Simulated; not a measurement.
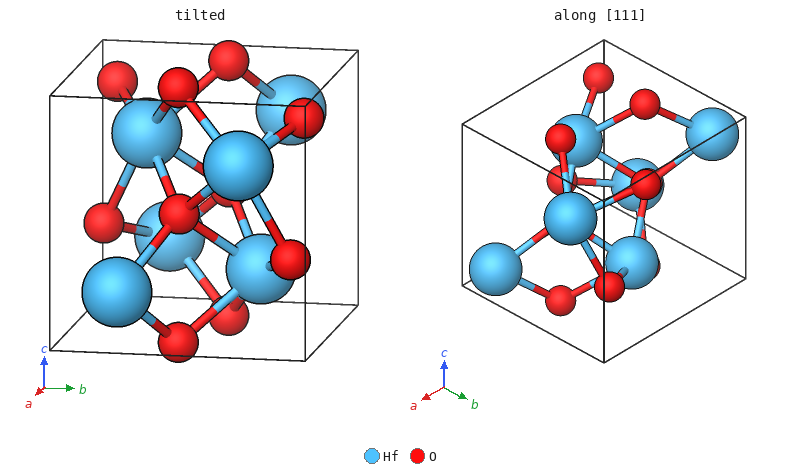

View slightly off an axis and along [111], drawn as a ball-and-stick model. The conventional unit cell is drawn as a box.

State composition, symmetry and coordination.

- It has the composition HfO$_{2}$.
- It belongs to space group Pca2_1 (No. 29) and has a primitive orthorhombic lattice.
- Atoms per cell: 12 (4 Hf, 8 O).
- Hf is linked to seven O. O takes two kinds of site: 4a with three Hf; 4a with four Hf in a distorted tetrahedral arrangement. Some metal-metal contacts may not be counted.
- The bonds build a three-dimensional framework.

Its origin is a structure listed in the Materials Project. It was relaxed at fixed volume with DFT r2SCAN, scalar-relativistic, plane waves, PAW.

At this level of theory the cell isn't at rest (compressed, at 16 GPa), so its distances can differ from those at equilibrium, the more so the softer the solid.

Cost: a run of the r2SCAN fixed-volume relaxation behind this (12 atoms in its input) took 2.9 min on 2 threads of AMD EPYC 9R45 (Zen 5). The host was shared with other jobs. The program was a development build.
